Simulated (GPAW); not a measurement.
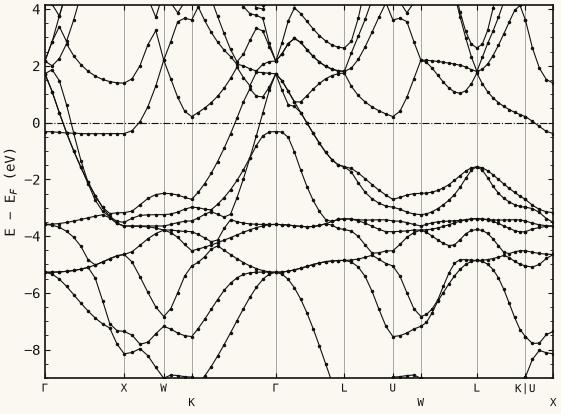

Band structure of fluorite-type NiSi2, space group Fm-3m (No. 225), 3 atoms in the primitive cell (cubic a = 5.406 Å). Level of theory: revPBE, the program's PAW data sets (release 1.2.1) made for this functional, collinear spin, ferromagnetic start that ends with little or no moment, no spin-orbit coupling, 9×9×9 k mesh, 600 eV cutoff, Fermi-Dirac smearing of 0.05 eV; code GPAW 26.7.0. Energies are counted from the Fermi level.

A metal: 3 bands cross the Fermi level along this path. Bands cross the Fermi level on Γ–X, X–W, K–Γ, Γ–L and U–X, and not on W–K, L–U, U–W, W–L and L–K. At Γ the nearest levels lie 0.32 eV below and 1.72 eV above the Fermi level.

The cell is at 7 GPa in this functional. Bands are joined in order of energy, so crossings between the computed points show as kinks or gaps.

Time and hardware: the revPBE band structure behind this (3 atoms in its input) took 2.6 min on one thread of Arm Neoverse V1. The host was shared with other jobs, which can slow a run.
